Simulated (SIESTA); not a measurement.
**A series of single points on Al**

System: Al (1 atom in the cell).
Method: Kohn-Sham DFT of a periodic cell, LDA, PseudoDojo 0.4 standard, converted to PSML, no spin polarisation (SIESTA 5.4.2).

The 7 runs differ only in the geometry, by an even scaling of the cell at fixed fractional positions. The structure derives from a Materials Project entry.

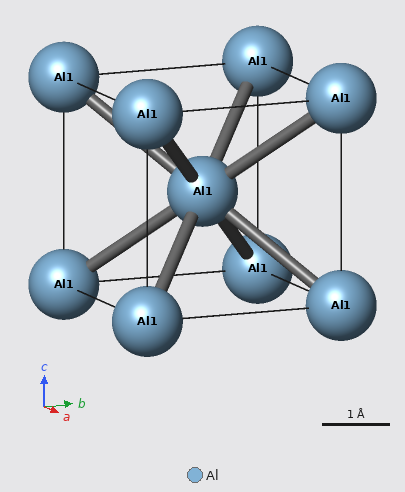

Figure 1. The structure of run 4 (ball-and-stick view of the cell 2 times as large as that of the calculation, set on its symmetry axes, seen slightly off an axis; atoms are numbered from 1 in the order of the input). An atom can appear more than once, as a periodic image.

### Input of run 4
```
SystemName                      Al
SystemLabel                     Al
NumberOfSpecies                 1
NumberOfAtoms                   1
%block ChemicalSpeciesLabel
  1  13 Al
%endblock ChemicalSpeciesLabel

LatticeConstant                 1.0 Ang
%block LatticeVectors
    -1.5912186900     1.5912186900     1.5912186900
     1.5912186900    -1.5912186900     1.5912186900
     1.5912186900     1.5912186900    -1.5912186900
%endblock LatticeVectors
AtomicCoordinatesFormat         Fractional
%block AtomicCoordinatesAndAtomicSpecies
     0.0000000000     0.0000000000     0.0000000000  1  Al
%endblock AtomicCoordinatesAndAtomicSpecies

%block kgrid.MonkhorstPack
   12   0   0  0.0
    0  12   0  0.0
    0   0  12  0.0
%endblock kgrid.MonkhorstPack
XC.Functional                   LDA
XC.Authors                      PW92
PAO.BasisSize                   DZP
PAO.EnergyShift                 0.003 Ry
Mesh.Cutoff                     500 Ry
OccupationFunction              FD
ElectronicTemperature           0.05 eV
MaxSCFIterations                120
SCF.MustConverge                false
SCF.Mixer.Method                Pulay
SCF.Mixer.Weight                0.25
SCF.Mixer.History               8
SCF.DM.Tolerance                5.0e-05
SCF.H.Tolerance                 1.0e-03 eV
WriteForces                     true
Charge.Mulliken                 end
BandLinesScale                  ReciprocalLatticeVectors
%block BandLines
    1    0.000000   0.000000   0.000000  \Gamma
   17    0.500000  -0.500000   0.500000  H
   12    0.000000   0.000000   0.500000  N
   12    0.000000   0.000000   0.000000  \Gamma
   15    0.250000   0.250000   0.250000  P
   15    0.500000  -0.500000   0.500000  H
    1    0.250000   0.250000   0.250000  P
    9    0.000000   0.000000   0.500000  N
%endblock BandLines
```

Command:
```bash
siesta < Al.fdf > Al.out 2>&1
```

Run 2 has the same physical settings and fractional positions; its lattice vectors (Å) are:
```
  -1.569713    1.569713    1.569713
   1.569713   -1.569713    1.569713
   1.569713    1.569713   -1.569713
```

### Results, with one run withheld

```tsv
run	volume per atom (Å³)	free energy per atom, from the lowest run given (meV)	pressure (GPa)
1	15.149	20.75	6.43
2	15.471	?	?
3	15.793	3.16	2.47
4	16.116	0.00	0.75
5	16.438	0.10	−0.81
6	16.760	3.17	−2.20
7	17.083	8.89	−3.44
```

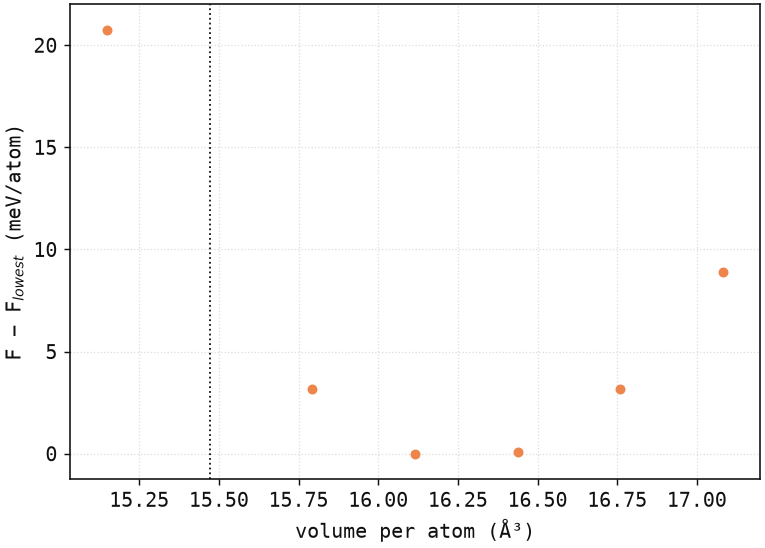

Figure 2. Free energy per atom of the runs given; the dotted line marks run 2.

Fit the runs given and predict run 2.

A cubic polynomial in V^(−2/3) (the Birch–Murnaghan form), fitted to the 6 runs given, misses them by at most 0.01 meV per atom. With x = V^(−2/3) − 0.15618 Å⁻², it reads F = −0.27925 + 292.66 x + 3.6792e+05 x² + 2.8399e+05 x³ (meV per atom). At run 2 it gives 9.94 meV per atom, and the run itself gives 9.97. The slope of the fit gives a pressure −dF/dV of 4.34 GPa there, and the run prints 4.36 GPa. The fit has its minimum at 16.264 Å³ per atom, where V d²F/dV² gives 78.1 GPa: the bulk modulus at this level, since symmetry fixes the shape and the positions.

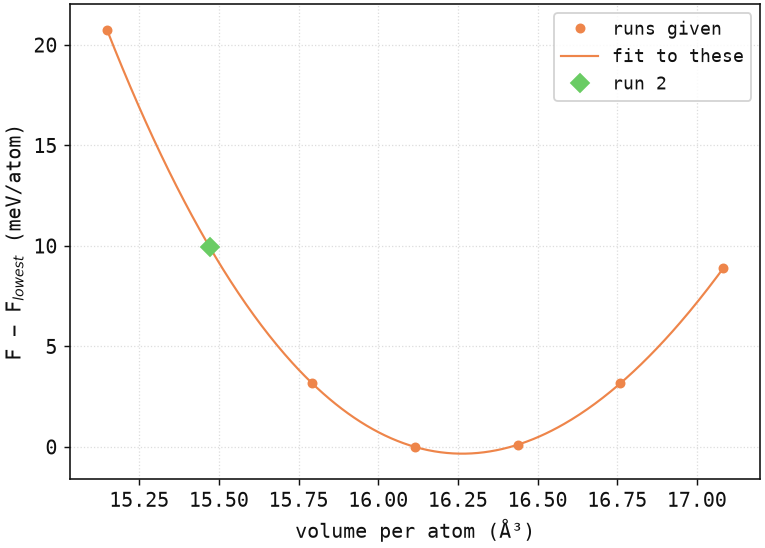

Figure 3. The fit and the withheld run.

### Some lines of the output (run 2)
```
[...]
outcell: Cell volume (Ang**3)        :     15.4711
stepf: Fermi-Dirac step function
siesta: Etot    =       -64.113849
siesta: FreeEng =       -64.117943
        iscf     Eharris(eV)        E_KS(eV)     FreeEng(eV)     dDmax    Ef(eV) dHmax(eV)
siesta: E_KS(eV) =              -64.1154
siesta: E_KS - E_eggbox =       -64.1154
siesta: Etot    =       -64.115437
siesta: FreeEng =       -64.119482
siesta:         Fermi =      -6.238138
siesta: Cell volume =         15.471087 Ang**3
    Orbital volume contribution        =           1.830624 eV
```

Notes: Points of doubt noted for this run: mulliken charges of long orbitals. With a small basis of atomic orbitals these values can differ much from converged plane-wave results.

Wall time of the runs: LDA band structure, 35 s; LDA single point (6 runs), 32 to 38 s each. They ran on one thread of Arm Neoverse V1. Each time covers all that its run computed. The hosts were shared with other jobs, which can slow a run.
